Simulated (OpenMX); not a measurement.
# Energy of F along an even scaling of the cell

System: F (C2/m, 4 atoms in the cell).
Method: Kohn-Sham DFT of a periodic cell, PBE, OpenMX 2013 PBE set, no spin polarisation (OpenMX 3.8.5).

The 7 runs differ only in the geometry, by an even scaling of the cell at fixed fractional positions. The structure derives from an entry of the Crystallography Open Database.

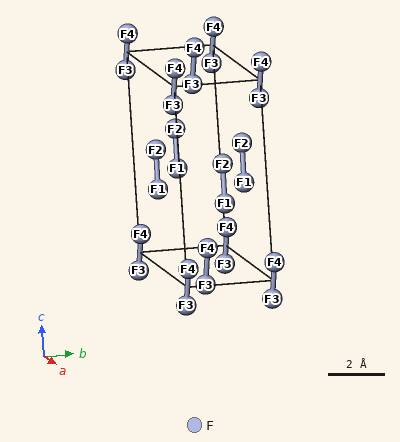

Figure 1. The structure of run 4 (ball-and-stick view of the cell 2 times as large as that of the calculation, set on its symmetry axes, seen slightly off an axis; atoms are numbered from 1 in the order of the input).

### Input of run 4
```
System.CurrrentDirectory             ./
System.Name                          F
DATA.PATH                            ./DFT_DATA13
level.of.stdout                      1
level.of.fileout                     1
Species.Number                       1
<Definition.of.Atomic.Species
  F   F6.0-s2p2d1            F_PBE13
Definition.of.Atomic.Species>

Atoms.Number                         4
Atoms.SpeciesAndCoordinates.Unit     FRAC
<Atoms.SpeciesAndCoordinates
    1  F     0.4950000000    0.4950000000    0.4000000000   3.500  3.500
    2  F     0.5050000000    0.5050000000    0.6000000000   3.500  3.500
    3  F     0.9496000000    0.9496000000    0.9004000000   3.500  3.500
    4  F     0.0504000000    0.0504000000    0.0996000000   3.500  3.500
Atoms.SpeciesAndCoordinates>

Atoms.UnitVectors.Unit               Ang
<Atoms.UnitVectors
     2.7500000000   -1.6400000000    0.0000000000
     2.7500000000    1.6400000000    0.0000000000
    -1.5360119809    0.0000000000    7.1200165312
Atoms.UnitVectors>

scf.XcType                           GGA-PBE
scf.SpinPolarization                 off
scf.ElectronicTemperature            580.226
scf.energycutoff                     350.0
scf.maxIter                          100
scf.EigenvalueSolver                 band
scf.Kgrid                            9 9 5
scf.Mixing.Type                      rmm-diisk
scf.Init.Mixing.Weight               0.05
scf.Min.Mixing.Weight                0.001
scf.Max.Mixing.Weight                0.3
scf.Mixing.History                   25
scf.Mixing.StartPulay                8
scf.criterion                        1.0e-8
scf.stress.tensor                    on
MD.Type                              nomd
```

Command:
```bash
openmx F.dat -nt 1 > F.std
```

Run 6 has the same physical settings and fractional positions; its lattice vectors (Å) are:
```
   2.786188   -1.661581    0.000000
   2.786188    1.661581    0.000000
  -1.556225    0.000000    7.213712
```

### Results, with one run withheld

| run | volume per atom (Å³) | free energy per atom, from the lowest run given (meV) | gap on the mesh (eV) |
| --- | --- | --- | --- |
| 1 | 15.092 | 9.62 | 2.40 |
| 2 | 15.413 | 4.58 | 2.31 |
| 3 | 15.735 | 1.43 | 2.23 |
| 4 | 16.056 | 0.00 | 2.15 |
| 5 | 16.377 | 0.12 | 2.07 |
| 6 | 16.698 | ? | ? |
| 7 | 17.019 | 4.45 | 1.93 |

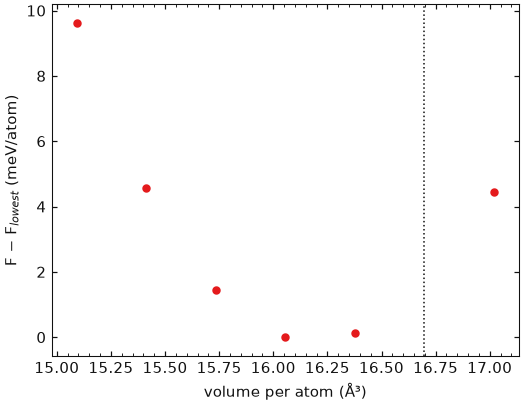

Figure 2. Free energy per atom of the runs given; the dotted line marks run 6.

Fit the runs given and predict run 6.

A cubic polynomial in V^(−2/3) (the Birch–Murnaghan form), fitted to the 6 runs given, misses them by under 0.01 meV per atom. With x = V^(−2/3) − 0.15796 Å⁻², it reads F = 0.37213 + 591.4 x + 1.742e+05 x² − 23155 x³ (meV per atom). At run 6 it gives 1.65 meV per atom, and the run itself gives 1.65. The fit has its minimum at 16.189 Å³ per atom, where V d²F/dV² gives 37.4 GPa. Cell shape and fractional positions are held, so this is the stiffness under even scaling; the relaxed bulk modulus wasn't computed and can be far lower in a crystal of layers, chains or molecules like this one. The gap on the mesh goes, without turning, from 2.40 eV in run 1 to 1.93 eV in run 7; run 6 has 2.00 eV. These are gaps of this functional on this mesh, which can miss the band edges; they aren't the measured gap.

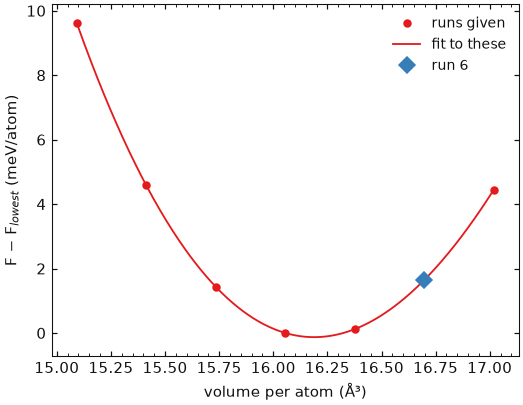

Figure 3. The fit and the withheld run.

### Some lines of the output (run 6)
```
[...]
  Cell_Volume =    450.730955897551 (Bohr^3)
        Total energy (Hartree) at MD = 1
   kloop=0
   kloop=1
   kloop=202
```

Notes: With a small basis of atomic orbitals these values can differ much from converged plane-wave results.

Run times: 7 timed runs behind this (PBE single point; inputs of 4 atoms) took 87 to 98 s of wall time each (median 92 s), on one thread of Arm Neoverse N1. The hosts were shared with other jobs, which can slow a run.
